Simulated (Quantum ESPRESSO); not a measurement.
Run report: HfTe$_{2}$, relaxation of cell and atoms (part 1 of 3)

The run: relaxation of cell and atoms of HfTe$_{2}$ (P-3m1, 3 atoms in the cell). Method and program: Kohn-Sham DFT of a periodic cell, LDA, PseudoDojo 0.4.1 SR LDA standard, no spin polarisation (Quantum ESPRESSO 7.5).

The structure derives from a Materials Project entry.

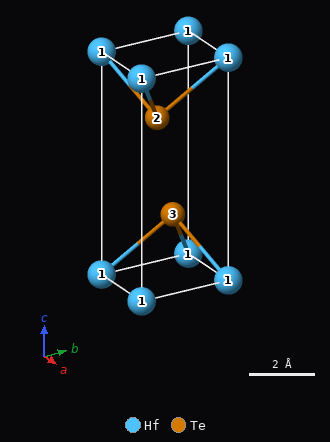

**Figure 1.** The input geometry (ball-and-stick view of the cell of the calculation, seen slightly off an axis; atoms are numbered from 1 in the order of the input). Near neighbours in the crystal (not all of them lie inside the picture): Hf has 6 Te at 2.89 Å; Te has 3 Hf at 2.89 Å.

**Key numbers**

```json
{"quantity": "outcome", "value": "converged"}
{"quantity": "space group (tolerance 0.01 Å)", "value": "P-3m1 (164)"}
{"quantity": "electrons treated", "value": "44"}
{"quantity": "free energy", "value": "−7232.8483 eV"}
{"quantity": "Fermi energy", "value": "11.215 eV"}
{"quantity": "gap on the k-point mesh", "value": "none (metallic)"}
{"quantity": "pressure", "value": "−0.01 GPa"}
{"quantity": "final volume", "value": "82.62 Å³"}
{"quantity": "largest force (length of the vector) at the end", "value": "under 0.001 eV/Å"}
{"quantity": "final cell", "value": "a = 3.841 Å, b = 3.841 Å, c = 6.465 Å, α = 90.00°, β = 90.00°, γ = 120.00°"}
{"quantity": "hardware", "value": "1 thread of Arm Neoverse V1, 24 GiB of memory available, shared host"}
{"quantity": "wall time", "value": "34 min"}
{"quantity": "peak memory", "value": "0.29 GiB"}
```

**Remarks**

Notes on the run: SCF correction compared to forces is large. Spin–orbit coupling is left out, which matters for Hf.

**Input**
```
&CONTROL
  calculation = 'vc-relax'
  prefix = 'pwscf'
  outdir = './tmp'
  pseudo_dir = './pseudo'
  tprnfor = .true.
  tstress = .true.
  disk_io = 'low'
  nstep = 40
  forc_conv_thr = 0.0004
  etot_conv_thr = 1d-05
/
&SYSTEM
  ibrav = 0
  A = 3.99240015
  nat = 3
  ntyp = 2
  ecutwfc = 80
  nbnd = 31
  occupations = 'smearing'
  smearing = 'fd'
  degauss = 0.00367493
/
&ELECTRONS
  conv_thr = 6d-10
  electron_maxstep = 120
  mixing_beta = 0.5
/
&IONS
  ion_dynamics = 'bfgs'
/
&CELL
  cell_dynamics = 'bfgs'
  press = 0
  press_conv_thr = 0.3
/
ATOMIC_SPECIES
Hf   178.4900 Hf.upf
Te   127.6000 Te.upf
CELL_PARAMETERS alat
   1.0000000006    0.0000000000    0.0000000000
  -0.5000000003    0.8660254043    0.0000000000
   0.0000000000    0.0000000000    1.7614373424
ATOMIC_POSITIONS alat
Hf     0.0000000000    0.0000000000    0.0000000000
Te     0.5000000003    0.2886751347    1.3258327427
Te    -0.0000000001    0.5773502696    0.4356045997
K_POINTS automatic
8 8 4 0 0 0
```

Run as:
```bash
OMP_NUM_THREADS=1 pw.x -in pw.in > pw.out
```

**Output**
```
This program is part of the open-source Quantum ESPRESSO suite
     for quantum simulation of materials; please cite
         "P. Giannozzi et al., J. Phys.:Condens. Matter 21 395502 (2009);
         "P. Giannozzi et al., J. Phys.:Condens. Matter 29 465901 (2017);
         "P. Giannozzi et al., J. Chem. Phys. 152 154105 (2020);
          URL
     in publications or presentations arising from this work. More details at

     Message from routine setup:
     using ibrav=0 with symmetry is DISCOURAGED, use correct ibrav instead

     G-vector sticks info
     --------------------
     sticks:   dense  smooth     PW     G-vecs:    dense   smooth      PW
     Sum        1261    1261    361                63375    63375    9629

     Using Slab Decomposition

     bravais-lattice index     =            0
     lattice parameter (alat)  =       7.5445  a.u.
     unit-cell volume          =     655.0834 (a.u.)^3
     number of atoms/cell      =            3
     number of atomic types    =            2
     number of electrons       =        44.00
     number of Kohn-Sham states=           31
     kinetic-energy cutoff     =      80.0000  Ry
     charge density cutoff     =     320.0000  Ry
     scf convergence threshold =      6.0E-10
     mixing beta               =       0.5000
     number of iterations used =            8  plain     mixing
     energy convergence thresh.=      1.0E-05
     force convergence thresh. =      4.0E-04
     press convergence thresh. =      3.0E-01
     Exchange-correlation= SLA  PW   NOGX NOGC
                           (   1   4   0   0   0   0   0)
     nstep                     =           40

     celldm(1)=   7.544543  celldm(2)=   0.000000  celldm(3)=   0.000000
     celldm(4)=   0.000000  celldm(5)=   0.000000  celldm(6)=   0.000000

     crystal axes: (cart. coord. in units of alat)
               a(1) = (   1.000000   0.000000   0.000000 )
               a(2) = (  -0.500000   0.866025   0.000000 )
               a(3) = (   0.000000   0.000000   1.761437 )

     reciprocal axes: (cart. coord. in units 2 pi/alat)
               b(1) = (  1.000000  0.577350 -0.000000 )
               b(2) = (  0.000000  1.154701  0.000000 )
               b(3) = (  0.000000 -0.000000  0.567718 )

     PseudoPot. # 1 for Hf read from file:
     Hf.upf
     Pseudo is Norm-conserving + core correction, Zval = 12.0
     Generated using ONCVPSP code by D. R. Hamann
     Using radial grid of 1618 points,  8 beta functions with:
                l(1) =   0
                l(2) =   0
                l(3) =   1
                l(4) =   1
                l(5) =   2
                l(6) =   2
                l(7) =   3
                l(8) =   3

     PseudoPot. # 2 for Te read from file:
     Te.upf
     Pseudo is Norm-conserving + core correction, Zval = 16.0
     Generated using ONCVPSP code by D. R. Hamann
     Using radial grid of 1278 points,  6 beta functions with:
                l(1) =   0
                l(2) =   0
                l(3) =   1
                l(4) =   1
                l(5) =   2
                l(6) =   2

     atomic species   valence    mass     pseudopotential
     Hf               12.00   178.49000     Hf( 1.00)
     Te               16.00   127.60000     Te( 1.00)

     12 Sym. Ops., with inversion, found

   Cartesian axes

     site n.     atom                  positions (alat units)
         1        Hf     tau(   1) = (   0.0000000   0.0000000   0.0000000  )
         2        Te     tau(   2) = (   0.5000000   0.2886751   1.3258327  )
         3        Te     tau(   3) = (  -0.0000000   0.5773503   0.4356046  )

     number of k points=    35  Fermi-Dirac smearing, width (Ry)=  0.0037
                       cart. coord. in units 2pi/alat
        k(    1) = (   0.0000000   0.0000000   0.0000000), wk =   0.0078125
        k(    2) = (   0.0000000   0.0000000   0.1419295), wk =   0.0156250
        k(    3) = (   0.0000000   0.0000000  -0.2838591), wk =   0.0078125
        k(    4) = (   0.0000000   0.1443376   0.0000000), wk =   0.0468750
        k(    5) = (   0.0000000   0.1443376   0.1419295), wk =   0.0468750
        k(    6) = (   0.0000000   0.1443376  -0.2838591), wk =   0.0468750
        k(    7) = (   0.0000000   0.2886751   0.0000000), wk =   0.0468750
        k(    8) = (   0.0000000   0.2886751   0.1419295), wk =   0.0468750
        k(    9) = (   0.0000000   0.2886751  -0.2838591), wk =   0.0468750
        k(   10) = (   0.0000000   0.4330127   0.0000000), wk =   0.0468750
        k(   11) = (   0.0000000   0.4330127   0.1419295), wk =   0.0468750
        k(   12) = (   0.0000000   0.4330127  -0.2838591), wk =   0.0468750
        k(   13) = (   0.0000000  -0.5773503   0.0000000), wk =   0.0234375
        k(   14) = (   0.0000000  -0.5773503   0.1419295), wk =   0.0468750
        k(   15) = (   0.0000000  -0.5773503  -0.2838591), wk =   0.0234375
        k(   16) = (   0.1250000   0.2165064   0.0000000), wk =   0.0468750
        k(   17) = (   0.1250000   0.2165064   0.1419295), wk =   0.0937500
        k(   18) = (   0.1250000   0.2165064  -0.2838591), wk =   0.0468750
        k(   19) = (   0.1250000   0.3608439   0.0000000), wk =   0.0937500
        k(   20) = (   0.1250000   0.3608439   0.1419295), wk =   0.0937500
        k(   21) = (   0.1250000   0.3608439  -0.2838591), wk =   0.0937500
        k(   22) = (   0.1250000   0.5051815   0.0000000), wk =   0.0937500
        k(   23) = (   0.1250000   0.5051815   0.1419295), wk =   0.0937500
        k(   24) = (   0.1250000   0.5051815  -0.2838591), wk =   0.0937500
        k(   25) = (   0.2500000   0.4330127   0.0000000), wk =   0.0468750
        k(   26) = (   0.2500000   0.4330127   0.1419295), wk =   0.0937500
        k(   27) = (   0.2500000   0.4330127  -0.2838591), wk =   0.0468750
        k(   28) = (   0.2500000   0.5773503   0.0000000), wk =   0.0468750
        k(   29) = (   0.2500000   0.5773503   0.1419295), wk =   0.0937500
        k(   30) = (   0.2500000   0.5773503  -0.2838591), wk =   0.0468750
        k(   31) = (   0.0000000   0.1443376  -0.1419295), wk =   0.0468750
        k(   32) = (   0.0000000   0.2886751  -0.1419295), wk =   0.0468750
        k(   33) = (   0.0000000   0.4330127  -0.1419295), wk =   0.0468750
        k(   34) = (  -0.1250000   0.3608439  -0.1419295), wk =   0.0937500
        k(   35) = (  -0.1250000   0.5051815  -0.1419295), wk =   0.0937500

     Dense  grid:    63375 G-vectors     FFT dimensions: (  45,  45,  75)

     Initial potential from superposition of free atoms

     starting charge      43.9982, renormalised to      44.0000
     Starting wfcs are   28 randomized atomic wfcs +    3 random wfcs

     Self-consistent Calculation

     iteration #  1     ecut=    80.00 Ry     beta= 0.50
     Davidson diagonalization with overlap
     ethr =  1.00E-02,  avg # of iterations =  5.4

     Threshold (ethr) on eigenvalues was too large:
     Diagonalizing with lowered threshold

     Davidson diagonalization with overlap
     ethr =  1.79E-04,  avg # of iterations =  4.0

     total energy              =    -531.57545776 Ry
     estimated scf accuracy    <       0.07902692 Ry

     iteration #  2     ecut=    80.00 Ry     beta= 0.50
     Davidson diagonalization with overlap
     ethr =  1.80E-04,  avg # of iterations =  2.1

     total energy              =    -531.57647604 Ry
     estimated scf accuracy    <       0.06188626 Ry

     iteration #  3     ecut=    80.00 Ry     beta= 0.50
     Davidson diagonalization with overlap
     ethr =  1.41E-04,  avg # of iterations =  2.2

     total energy              =    -531.58979723 Ry
     estimated scf accuracy    <       0.02207351 Ry

     iteration #  4     ecut=    80.00 Ry     beta= 0.50
     Davidson diagonalization with overlap
     ethr =  5.02E-05,  avg # of iterations =  1.4

     total energy              =    -531.59238008 Ry
     estimated scf accuracy    <       0.00059310 Ry

     iteration #  5     ecut=    80.00 Ry     beta= 0.50
     Davidson diagonalization with overlap
     ethr =  1.35E-06,  avg # of iterations =  7.1

     total energy              =    -531.59243804 Ry
     estimated scf accuracy    <       0.00004010 Ry

     iteration #  6     ecut=    80.00 Ry     beta= 0.50
     Davidson diagonalization with overlap
     ethr =  9.11E-08,  avg # of iterations =  2.0

     total energy              =    -531.59244634 Ry
     estimated scf accuracy    <       0.00000544 Ry

     iteration #  7     ecut=    80.00 Ry     beta= 0.50
     Davidson diagonalization with overlap
     ethr =  1.24E-08,  avg # of iterations =  2.0

     total energy              =    -531.59244709 Ry
     estimated scf accuracy    <       0.00000006 Ry

     iteration #  8     ecut=    80.00 Ry     beta= 0.50
     Davidson diagonalization with overlap
     ethr =  1.27E-10,  avg # of iterations =  4.0

     total energy              =    -531.59244712 Ry
     estimated scf accuracy    <       0.00000002 Ry

     iteration #  9     ecut=    80.00 Ry     beta= 0.50
     Davidson diagonalization with overlap
     ethr =  5.47E-11,  avg # of iterations =  2.0

     End of self-consistent calculation

          k = 0.0000 0.0000 0.0000 (  7933 PWs)   bands (ev):

   -54.1464 -27.4771 -27.4771 -27.4736 -27.4736 -27.4546 -27.4546 -27.4536
   -27.4536 -27.4434 -27.4424 -22.7191 -22.7111 -22.7111  -3.2898  -2.0267
     3.8965   6.6459   6.6459   8.6260   9.1414   9.1414   9.6416   9.6668
     9.6668  12.7398  12.8007  12.8007  13.2065  16.1686  16.1686

          k = 0.0000 0.0000 0.1419 (  7934 PWs)   bands (ev):

   -54.1464 -27.4772 -27.4772 -27.4735 -27.4735 -27.4545 -27.4545 -27.4536
   -27.4536 -27.4433 -27.4426 -22.7192 -22.7111 -22.7111  -3.2100  -2.1683
     4.2983   6.6627   6.6627   7.5773   9.0751   9.0751   9.6599   9.6599
     9.9899  12.9567  12.9567  13.2782  13.6430  16.1855  16.1855

          k = 0.0000 0.0000-0.2839 (  7910 PWs)   bands (ev):

   -54.1464 -27.4774 -27.4774 -27.4733 -27.4733 -27.4544 -27.4544 -27.4537
   -27.4537 -27.4430 -27.4428 -22.7192 -22.7111 -22.7111  -3.1059  -2.3312
     4.9104   6.6042   6.6801   6.6801   9.0110   9.0110   9.6527   9.6527
    10.1073  13.1236  13.1236  13.4325  14.7086  16.1585  16.1585

          k = 0.0000 0.1443 0.0000 (  7939 PWs)   bands (ev):

   -54.1462 -27.4766 -27.4765 -27.4741 -27.4731 -27.4551 -27.4549 -27.4535
   -27.4533 -27.4431 -27.4421 -22.7213 -22.7160 -22.7132  -3.1354  -1.9898
     4.0956   6.2784   6.6962   7.7552   8.5007   8.6434   9.5258  10.1821
    10.2701  12.2770  12.7316  13.6514  14.2492  15.8310  16.7432

          k = 0.0000 0.1443 0.1419 (  7918 PWs)   bands (ev):

   -54.1462 -27.4768 -27.4765 -27.4739 -27.4730 -27.4550 -27.4548 -27.4536
   -27.4534 -27.4429 -27.4422 -22.7213 -22.7161 -22.7132  -3.0586  -2.1178
     4.4523   6.2078   6.6884   7.5751   8.0092   8.5197   9.6032  10.2852
    10.6249  12.2545  12.6374  14.0386  14.3956  15.6884  16.6030

          k = 0.0000 0.1443-0.2839 (  7938 PWs)   bands (ev):

   -54.1462 -27.4768 -27.4768 -27.4739 -27.4728 -27.4549 -27.4546 -27.4537
   -27.4535 -27.4427 -27.4425 -22.7213 -22.7161 -22.7132  -2.9537  -2.2736
     5.0567   5.8602   6.7240   7.3065   7.7087   8.4255   9.6298  10.2642
    10.8144  12.2161  12.8873  14.2724  15.0112  15.4373  16.6214

          k = 0.0000 0.2887 0.0000 (  7883 PWs)   bands (ev):

   -54.1458 -27.4759 -27.4752 -27.4749 -27.4717 -27.4558 -27.4552 -27.4538
   -27.4528 -27.4422 -27.4413 -22.7456 -22.7183 -22.7087  -2.7190  -1.8987
     4.6149   5.6507   6.0966   6.7633   7.8847   8.0787   9.2235  10.6557
    10.7357  12.6359  12.8944  14.0432  14.7807  15.5266  16.7588

          k = 0.0000 0.2887 0.1419 (  7900 PWs)   bands (ev):

   -54.1458 -27.4758 -27.4750 -27.4750 -27.4719 -27.4557 -27.4551 -27.4540
   -27.4530 -27.4421 -27.4414 -22.7456 -22.7183 -22.7087  -2.6617  -1.9778
     4.6947   5.6691   6.0624   6.7110   7.9773   8.1028   9.1329  10.7975
    11.1818  12.0507  12.6091  13.4007  14.3981  16.1558  17.1036

          k = 0.0000 0.2887-0.2839 (  7922 PWs)   bands (ev):

   -54.1458 -27.4756 -27.4752 -27.4751 -27.4717 -27.4557 -27.4549 -27.4540
   -27.4532 -27.4419 -27.4415 -22.7456 -22.7183 -22.7087  -2.5523  -2.1209
     5.1060   5.3016   6.3958   6.7423   7.5017   7.9120   9.2171  10.8139
    11.1555  12.0751  12.6906  13.6487  14.5661  15.8908  17.2213

          k = 0.0000 0.4330 0.0000 (  7928 PWs)   bands (ev):

   -54.1453 -27.4770 -27.4740 -27.4738 -27.4704 -27.4560 -27.4553 -27.4546
   -27.4525 -27.4413 -27.4405 -22.7698 -22.7234 -22.7014  -2.2080  -1.8094
     4.3364   5.4955   5.6337   6.7035   7.1611   7.6228   9.0016  10.9701
    11.1311  12.3706  13.2500  13.8852  14.2000  15.5526  16.3962

          k = 0.0000 0.4330 0.1419 (  7908 PWs)   bands (ev):

   -54.1453 -27.4769 -27.4739 -27.4737 -27.4707 -27.4559 -27.4551 -27.4548
   -27.4527 -27.4411 -27.4405 -22.7698 -22.7234 -22.7014  -2.2145  -1.7943
     4.1976   5.1536   6.0034   6.6187   7.6569   7.7671   8.8528  10.9904
    11.2476  12.3116  12.9060  12.9300  13.5870  16.3014  16.8766

          k = 0.0000 0.4330-0.2839 (  7918 PWs)   bands (ev):

   -54.1453 -27.4771 -27.4738 -27.4737 -27.4706 -27.4561 -27.4549 -27.4546
   -27.4529 -27.4410 -27.4406 -22.7698 -22.7234 -22.7014  -2.1344  -1.8873
     4.2456   5.0112   6.3589   6.6005   7.3675   7.7978   8.8566  11.0217
    11.1684  12.6264  12.7669  12.9541  13.5250  15.2363  17.5498

          k = 0.0000-0.5774 0.0000 (  7912 PWs)   bands (ev):
```
